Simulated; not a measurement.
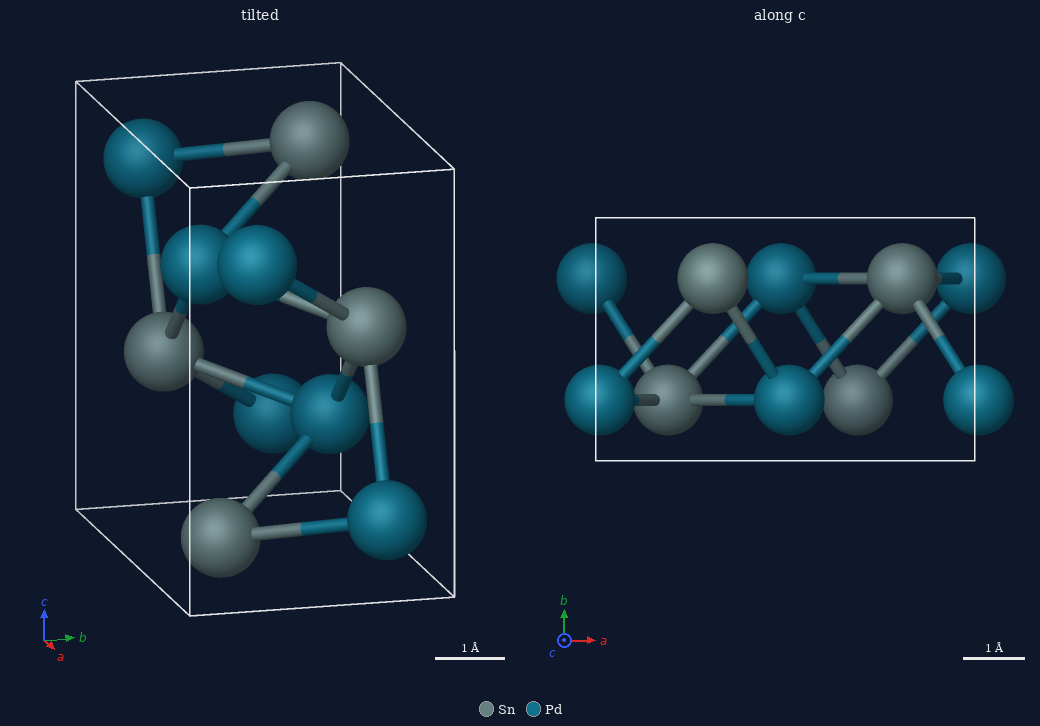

Ball-and-stick representation of a periodic structure, projected slightly off an axis and along the c axis. One conventional unit cell is outlined, and atoms on its boundary appear in each equivalent place.

SnPd, space group Pnma (No. 62), a = 6.218 Å, b = 3.990 Å, c = 6.438 Å, α = 90.00°, β = 90.00°, γ = 90.00°. Provenance: a structure as deposited in the Crystallography Open Database. Earlier steps of the study may have refined or changed the cell and positions. The program was used for an electronic-structure calculation on it.

This one geometry was computed with an electronic-structure code (DFT, plane waves, PAW) at three levels of theory: PBE, r2SCAN and PBEsol.

Which level gives the highest pressure at this volume, and what does that say about its equilibrium volume?

Answer. Highest: PBE (0.0 GPa), which points to the largest equilibrium volume. Lowest, with the smallest volume: PBEsol (-5.5 GPa). Levels within 0.5 GPa of each other can't be told apart.

How does the band gap change with the level of theory?

Answer. All levels give a metal.

Collect the results in a table.

Answer.
| level | cutoff (eV) | k-mesh of the run's cell | gap (eV) | pressure (GPa) |
| --- | --- | --- | --- | --- |
| PBE | 420 | 6×10×6 | metal | 0.0 |
| r2SCAN | 500 | 6×10×6 | metal | -3.2 |
| PBEsol | 420 | 6×10×6 | metal | -5.5 |

Gaps are taken on the k-mesh, the band path or extra points of each run.

Wall-clock times with 8 atoms in the input: PBEsol single point, 3 min; PBE single point, 3.3 min; r2SCAN single point, 5.3 min. They ran on 2 threads of Arm Neoverse V1. Launch command: `dft run input.yaml --threads 2 --pin off --max-ram 5120MiB --backend cpu --events-out ev --progress --plain --runs-dir out`. The times give a sense of scale, and aren't a controlled comparison. The hosts were shared with other jobs. The program was a development build.
